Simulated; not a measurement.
System: ZnPt, space group P4/mmm (No. 123).

Structure:
```xyz
6
Lattice="0.0000 -2.8773 0.0000 0.0000 0.0000 -3.5253 8.6320 0.0000 0.0000" Properties=species:S:1:pos:R:3 pbc="T T T"
Zn    0.7192   -1.4387   -1.7627
Zn    3.5965   -1.4387   -1.7627
Zn    6.4738   -1.4387   -1.7627
Pt    2.1578   -2.8773    0.0000
Pt    5.0352   -2.8773    0.0000
Pt    7.9125   -2.8773    0.0000
```

Method: rigid opening of a crystal across a plane by lengthening cell vector c along the normal, one cut a cell, unrelaxed, by plane-wave density functional theory with PAW datasets, free energies less that of the undisturbed cell; scalar-relativistic. Level: PBE, no spin polarisation.

| setting | value |
| --- | --- |
| wave cutoff | 420 eV |
| k mesh | 20×17×7 |
| occupations | Gaussian |
| smearing width | 0.15 eV |
| k shift | (0, 0, 0) (mesh steps) |
| start | relaxed |
| height of the cut | 0 (fraction of cell vector c) |

Predict the separation energy and traction against opening. The opening takes the values 0.0, 0.5, 1.0, 2.0, 3.0, 6.0 Å.

The energy levels off at about 3670 mJ/m², the work of separating the two rigid halves, or 1840 mJ/m² for each new face on average. The separation energy rises from 0.0 mJ/m² at opening 0.0 Å to 3673.2 mJ/m² at 6.0 Å. The traction goes from 0.00 GPa at opening 0.0 Å to 0.07 GPa at 6.0 Å, not monotonically, with a high of 24.10 GPa at 0.5 Å. The greatest sampled traction is 24.1 GPa.

```
opening (Å)  separation energy (mJ/m²)  traction (GPa)
        0.0                        0.0            0.00
        0.5                      799.9           24.10
        1.0                     1952.5           19.70
        2.0                     3179.2            6.53
        3.0                     3543.8            1.72
        6.0                     3673.2            0.07
```

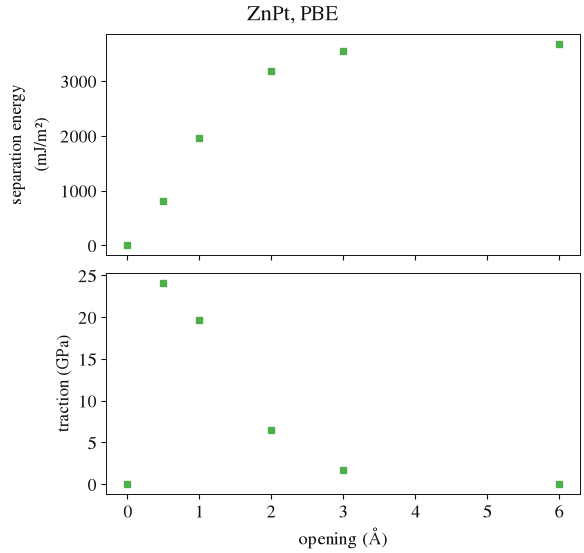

Timing: 6 of the runs behind this (PBE single point; inputs of 6 atoms) needed 45 s to 2.8 min of wall time each (median 1.7 min), on 2 threads of Arm Neoverse V1. Launch command: `dft run input.yaml --threads 2 --pin off --max-ram 5120MiB --backend cpu --events-out ev --progress --plain --runs-dir out`. The hosts were shared with other jobs. The program was a development build.
